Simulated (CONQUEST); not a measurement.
## Converge calculation of CdSnAs2

- system: CdSnAs2 (P1, 16 atoms in the cell)
- method: Kohn-Sham DFT of a periodic cell, LDA, PseudoDojo NC LDA, no spin polarisation (CONQUEST 1.3)

The structure derives from a Materials Project entry. It belongs to a series of runs on one base structure; here: grid_cutoff = 60.

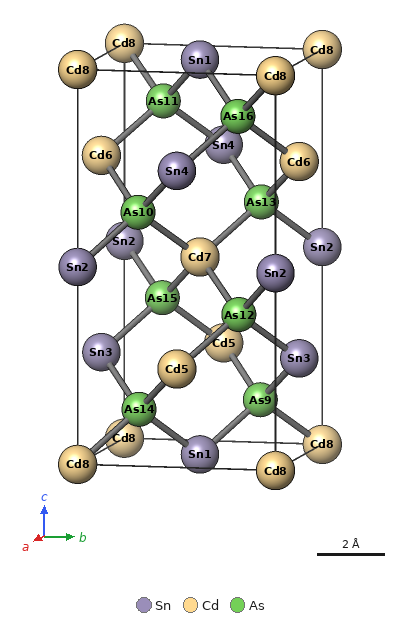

The input geometry (ball-and-stick view of the cell of the calculation, seen slightly off an axis; atoms are numbered from 1 in the order of the input). Near neighbours in the crystal (not all of them lie inside the picture): Sn has 4 As at 2.62 to 2.64 Å; Cd has 4 As at 2.60 to 2.70 Å; As has 2 Cd at 2.60 to 2.70 Å and 2 Sn at 2.62 to 2.64 Å.

### Input file
```
IO.Title CdSnAs2
IO.Coordinates coords.dat
IO.FractionalAtomicCoords T
IO.Iprint 2
IO.Iprint_init 1
General.NumberOfSpecies 3
General.PseudopotentialType hamann
AtomMove.TypeOfRun static
AtomMove.FullStress T
Grid.GridCutoff 60
DM.SolutionMethod diagon
Diag.MPMesh T
Diag.GammaCentred T
Diag.MPMeshX 3
Diag.MPMeshY 3
Diag.MPMeshZ 2
Diag.kT 0.00183747
minE.SCTolerance 1e-6
SC.MaxIters 100
IO.AtomChargeOutput T
SC.KerkerPreCondition T
SC.KerkerFactor 0.3
SC.LinearMixingFactor 0.3
%block ChemicalSpeciesLabel
1 118.710 Sn
2 112.410 Cd
3 74.920 As
%endblock
```

Machine: 1 thread of AMD EPYC (Zen 3), 16 GiB of memory available, shared host.

Command:
```bash
OMP_NUM_THREADS=1 Conquest
```

### Output
```
Simulation cell dimensions:    11.6144 a0 x    11.6144 a0 x    22.7567 a0

      Atomic coordinates (a0)
         Atom         X         Y         Z  Species
            1    5.7924    5.8038   22.7446        1
            2   11.5996   11.6110   11.3662        1
            3    5.7994    0.0190    5.7060        1
            4   11.6066    5.8262   17.0843        1
            5    0.0054    5.8289    5.6687        2
            6    5.8126    0.0216   17.0470        2
            7    5.7340    5.7912   11.3608        2
            8   11.5412   11.5984   22.7391        2
            9    2.9602    8.6768    2.8604        3
           10    8.7674    2.8696   14.2388        3
           11    2.9018    2.9670   19.8991        3
           12    8.7090    8.7742    8.5208        3
           13    2.8441    8.7081   14.2478        3
           14    8.6513    2.9009    2.8695        3
           15    2.9148    2.9135    8.5594        3
           16    8.7220    8.7207   19.9378        3

         Monkhorst-Pack mesh:   3 x   3 x   2 gamma-centred
        This calculation includes non-local pseudopotentials,
         with a maximum core radius of      7.49378415

    Job title: CdSnAs2
    Job to be run: static calculation

    Ground state search:
      Support functions represented with PAO basis
      1:1 PAO to SF mapping
      Non-spin-polarised electrons
      Solving for the K matrix using diagonalisation
      Using Fermi-Dirac smearing

    Integration grid size:     48 x   48 x   80

    Integration grid spacing:  0.242 a0 x 0.242 a0 x 0.284 a0

    Number of species:  3
    --------------------------------------------------------
    |   #  mass (au)  Charge (e)  SF Rad (a0)  NSF  Label  |
    --------------------------------------------------------
    |   1    118.710      14.000        7.965   14  Sn     |
    |   2    112.410      20.000        7.111   13  Cd     |
    |   3     74.920      15.000        7.396   14  As     |
    --------------------------------------------------------
          SCF tolerance:                 0.00000100
          SCF iterations:               100

    LibXC version:  6. 2. 2
    Using the LDA functional Slater exchange
    Using the LDA functional Perdew & Wang

           radial cut-off to be used is taken to be max PAO cut-off radius for this species:    7.493784

           greatest ang. mom. for making density from PAOs:  2

           radial cut-off to be used is taken to be max PAO cut-off radius for this species:    6.764938

           greatest ang. mom. for making density from PAOs:  2

           radial cut-off to be used is taken to be max PAO cut-off radius for this species:    6.879799

           greatest ang. mom. for making density from PAOs:  2
    Minimum blocs/proc is     2880. Maximum blocs/proc is     2880
    set_atom_dens: In set_atomic_density, electrons :     256.000000000000
 matrix_size & matrix_size_padH =          220         220

    Screened ion int: energy:   -1469.926253425302 Ha

    new_SC_potl: Starting.  Tolerance:  0.10000E-05

    PulayMixSC: Starting Pulay mixing, A_up =  0.300 A_dn =  0.300
    PulayMixSC: Spin non-polarised calculation.
    PulayMixSC: with Kerker preconditioning, q0 =  0.300
          Harris-Foulkes Energy            :     -1863.090544411920746 Ha
          GroundState Energy (E-(1/2)TS)   :     -1863.090746957179363 Ha
          Free Energy (E-TS)               :     -1863.090949502437979 Ha
          DFT Total Energy                 :     -1862.918552615924455 Ha
          Total number of electrons        :       256.000000000004661
    PulayMixSC: Pulay iteration     1 residual:              0.65736E-03
          Harris-Foulkes Energy            :     -1863.065940622092739 Ha
          GroundState Energy (E-(1/2)TS)   :     -1863.066134025424844 Ha
          Free Energy (E-TS)               :     -1863.066327428756722 Ha
          DFT Total Energy                 :     -1862.937882442326554 Ha
          Total number of electrons        :       256.000079090924373
    PulayMixSC: Pulay iteration     2 residual:              0.55099E-03
          Harris-Foulkes Energy            :     -1863.000340937849614 Ha
          GroundState Energy (E-(1/2)TS)   :     -1863.000503961610548 Ha
          Free Energy (E-TS)               :     -1863.000666985371481 Ha
          DFT Total Energy                 :     -1862.988974542712640 Ha
          Total number of electrons        :       256.000379407573632
    PulayMixSC: Pulay iteration     3 residual:              0.18515E-03
          Harris-Foulkes Energy            :     -1862.993744408200655 Ha
          GroundState Energy (E-(1/2)TS)   :     -1862.993903523949029 Ha
          Free Energy (E-TS)               :     -1862.994062639697404 Ha
          DFT Total Energy                 :     -1862.992852273090875 Ha
          Total number of electrons        :       256.000234504626405
    PulayMixSC: Pulay iteration     4 residual:              0.59265E-04
          Harris-Foulkes Energy            :     -1862.993596707995039 Ha
          GroundState Energy (E-(1/2)TS)   :     -1862.993755805826595 Ha
          Free Energy (E-TS)               :     -1862.993914903658151 Ha
          DFT Total Energy                 :     -1862.992847561312374 Ha
          Total number of electrons        :       256.000237708679208
    PulayMixSC: Pulay iteration     5 residual:              0.46592E-04
          Harris-Foulkes Energy            :     -1862.993078400966169 Ha
          GroundState Energy (E-(1/2)TS)   :     -1862.993236536281074 Ha
          Free Energy (E-TS)               :     -1862.993394671595752 Ha
          DFT Total Energy                 :     -1862.992967609410925 Ha
          Total number of electrons        :       256.000286365502689
    PulayMixSC: Pulay iteration     6 residual:              0.24412E-04
          Harris-Foulkes Energy            :     -1862.992989376398327 Ha
          GroundState Energy (E-(1/2)TS)   :     -1862.993146942249041 Ha
          Free Energy (E-TS)               :     -1862.993304508099982 Ha
          DFT Total Energy                 :     -1862.993002307721326 Ha
          Total number of electrons        :       256.000251444962657
    PulayMixSC: Pulay iteration     7 residual:              0.80579E-05
          Harris-Foulkes Energy            :     -1862.992993620008974 Ha
          GroundState Energy (E-(1/2)TS)   :     -1862.993151163498624 Ha
          Free Energy (E-TS)               :     -1862.993308706988273 Ha
          DFT Total Energy                 :     -1862.993003490631509 Ha
          Total number of electrons        :       256.000249656811263
    PulayMixSC: Pulay iteration     8 residual:              0.60529E-05
          Harris-Foulkes Energy            :     -1862.993003559970020 Ha
          GroundState Energy (E-(1/2)TS)   :     -1862.993161044561703 Ha
          Free Energy (E-TS)               :     -1862.993318529153612 Ha
          DFT Total Energy                 :     -1862.993004115913209 Ha
          Total number of electrons        :       256.000269944003776
    PulayMixSC: Pulay iteration     9 residual:              0.17440E-05
          Harris-Foulkes Energy            :     -1862.993003746210206 Ha
          GroundState Energy (E-(1/2)TS)   :     -1862.993161231886688 Ha
          Free Energy (E-TS)               :     -1862.993318717563398 Ha
          DFT Total Energy                 :     -1862.993004049094452 Ha
          Total number of electrons        :       256.000268513857122
    PulayMixSC: Pulay iteration    10 residual:              0.14536E-05
          Harris-Foulkes Energy            :     -1862.993004223807020 Ha
          GroundState Energy (E-(1/2)TS)   :     -1862.993161725330083 Ha
          Free Energy (E-TS)               :     -1862.993319226853146 Ha
          DFT Total Energy                 :     -1862.993004150816660 Ha
          Total number of electrons        :       256.000260188395430
    PulayMixSC: Pulay iteration    11 residual:              0.48867E-06
    PulayMixSC: Reached SCF tolerance of  0.48867E-06 after     11 iterations
      | Number of electrons      =       256.000260
      |* band energy as 2Tr[K.H] =      -293.303823490659340 Ha
      |  screened ion-ion energy =     -1469.926253425302093 Ha
      |  Ha correction           =         8.338310191128613 Ha
      |  XC correction           =      -108.101237474228682 Ha
      | GS Energy as E-(1/2)TS   =     -1862.993161725330083 Ha
      | Free Energy as E-TS      =     -1862.993319226853146 Ha
      |* Harris-Foulkes energy   =     -1862.993004223807020 Ha
      |* DFT total energy        =     -1862.993004150816660 Ha
      |  estimated accuracy      =        -0.000000072990360 Ha

    force: Forces on atoms (Ha/a0)
    force:  Atom   X              Y              Z
    force:     1   0.0032907063   0.0006218546   0.0004780348
    force:     2   0.0032907063   0.0006218546   0.0004780348
    force:     3  -0.0025691387  -0.0004284852  -0.0000708065
    force:     4  -0.0025691387  -0.0004284852  -0.0000708065
    force:     5  -0.0013371537  -0.0018790332  -0.0008460711
    force:     6  -0.0013371537  -0.0018790332  -0.0008460711
    force:     7   0.0081140061   0.0034655177   0.0024770273
    force:     8   0.0081140061   0.0034655177   0.0024770273
    force:     9  -0.0080114153   0.0060823349  -0.0012585027
    force:    10  -0.0080114153   0.0060823349  -0.0012585027
    force:    11  -0.0015281338  -0.0100718763   0.0009961766
    force:    12  -0.0015281338  -0.0100718763   0.0009961766
    force:    13   0.0076531325   0.0017854857  -0.0010254409
    force:    14   0.0076531325   0.0017854857  -0.0010254409
    force:    15  -0.0050606113   0.0005208140  -0.0025539409
    force:    16  -0.0050606113   0.0005208140  -0.0025539409

    force: Maximum force :        0.01007188(Ha/a0) on atom        12 in y direction
    force: Force Residual:        0.00716760 Ha/a0
    force: Total stress:         -0.63604610    -0.25959874    -0.06591048 GPa
                            -0.25959874    -0.59063917    -0.31451420
                            -0.06591048    -0.31451420    -0.17859734
    force: Average pressure:      0.46842753 GPa

    force: Finished force
    get_E_and_F: Change in energy during last step of electronic optimisation: -0.47760E-06

    BIBLIOGRAPHY: Please consider citing the following references in the conquest.bib file

    CONQUEST:         Bowler2002pt, Miyazaki2004, Nakata2020
    Basis:            Bowler2019
    DM:               Bowler:2006xr
    Pseudopotentials: Hamann2013, Bowler2019
    XC references from LibXC:
      P. A. M. Dirac.,  Math. Proc. Cambridge Philos. Soc. 26, 376 (1930)
```

### File coords.dat
```
   11.6144271113     0.0000000000     0.0000000000
    0.0000000000    11.6144271113     0.0000000000
    0.0000000000     0.0000000000    22.7567038185
16
  0.4987245000   0.4997045000   0.9994675000 1 T T T
  0.9987245000   0.9997045000   0.4994675000 1 T T T
  0.4993240000   0.0016390000   0.2507390000 1 T T T
  0.9993240000   0.5016390000   0.7507390000 1 T T T
  0.0004625000   0.5018635000   0.2490985000 2 T T T
  0.5004625000   0.0018635000   0.7490985000 2 T T T
  0.4936935000   0.4986185000   0.4992285000 2 T T T
  0.9936935000   0.9986185000   0.9992285000 2 T T T
  0.2548700000   0.7470750000   0.1256950000 3 T T T
  0.7548700000   0.2470750000   0.6256950000 3 T T T
  0.2498425000   0.2554585000   0.8744295000 3 T T T
  0.7498425000   0.7554585000   0.3744295000 3 T T T
  0.2448765000   0.7497655000   0.6260945000 3 T T T
  0.7448765000   0.2497655000   0.1260945000 3 T T T
  0.2509610000   0.2508520000   0.3761270000 3 T T T
  0.7509610000   0.7508520000   0.8761270000 3 T T T
```

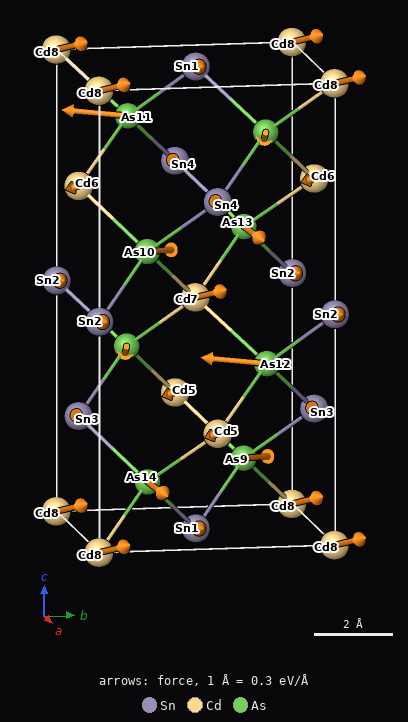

Forces on the atoms as orange arrows (ball-and-stick view of the cell of the calculation, seen slightly off an axis; atoms are numbered from 1 in the order of the input). The largest act on As11, As12 (0.53 eV/Å); As9, As10 (0.52 eV/Å); Cd7, Cd8 (0.47 eV/Å); As13, As14 (0.41 eV/Å), among others. The geometry is not a stationary point of this energy.

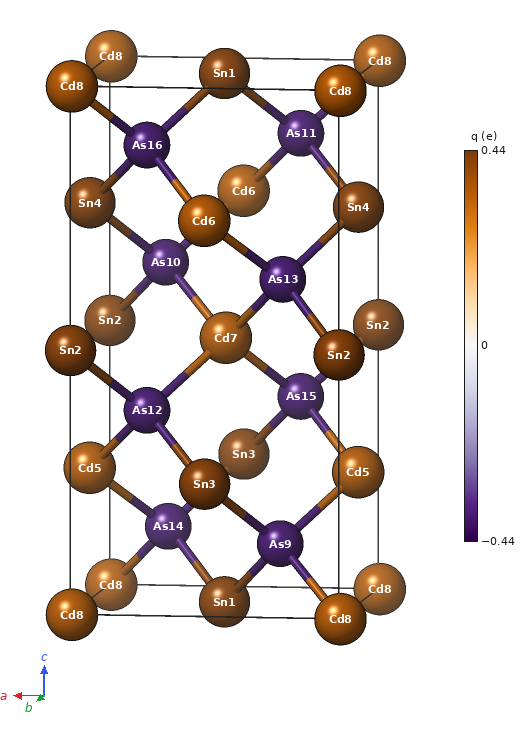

Mulliken charges, as the colour of each atom (ball-and-stick view of the cell of the calculation, seen at an oblique angle; atoms are numbered from 1 in the order of the input). By element: Sn +0.42, Cd +0.35 and As −0.38 e.

### Results in brief

```csv
quantity,value
outcome,converged
space group (tolerance 0.01 Å),P1 (1)
electrons treated,256
free energy,−50694.6308 eV
Fermi energy of the self-consistent step,−4.829 eV
gap on the k-point mesh,0.10 eV
pressure,0.47 GPa
largest force (length of the vector),0.526 eV/Å
wall time,66 s
peak memory,1 GiB
```

### Notes

Points of doubt noted for this run: small atomic basis.
